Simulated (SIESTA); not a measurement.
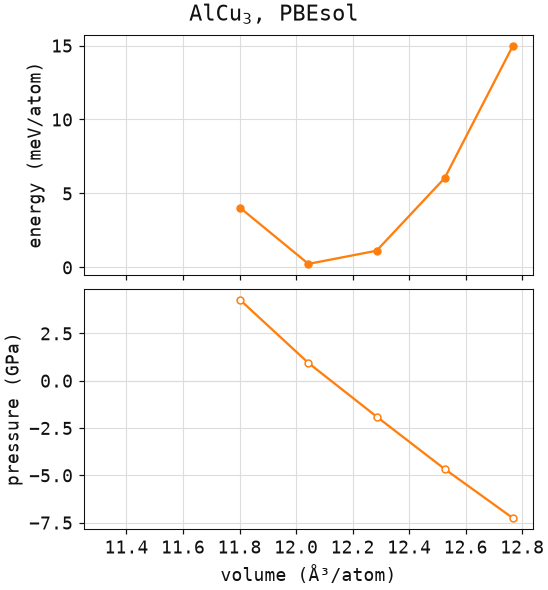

The plot gives the computed energy and pressure against volume for AlCu₃, space group Fm-3m (No. 225).

Cell as given: a = 4.084 Å, b = 4.084 Å, c = 4.084 Å, α = 60.00°, β = 60.00°, γ = 60.00°; 4 atoms.

How it was computed, with SIESTA 5.4.2: DFT in numerical atomic orbitals with pseudopotentials, no spin polarisation; energies at scaled volumes of the given cell, shape and fractions fixed, counted from the fit's minimum, third-order Birch-Murnaghan fit. Level: PBEsol.

| setting | value |
| --- | --- |
| k mesh | 8×8×8 |
| occupations | Fermi–Dirac |
| smearing width | 0.05 eV |
| potentials | PseudoDojo 0.4 standard, converted to PSML, two zetas on semicore shells |
| program settings | basis DZP, mesh cutoff 800 Ry |

The points at volume 11.32 Å³/atom and 11.56 Å³/atom are left out of the plot. What values does the calculation give there?

| volume (Å³/atom) | energy (meV/atom) | pressure (GPa) |
| --- | --- | --- |
| 11.32 | 28.00 | 11.79 |
| 11.56 | 13.23 | 7.89 |

Keep in mind: mulliken charges mean little with such far-reaching orbitals; short basis over semicore shells.

The PBEsol equation of state behind this (4 atoms in its input) took 18 min of wall time on one thread of Arm Neoverse V1. The host was shared with other jobs.
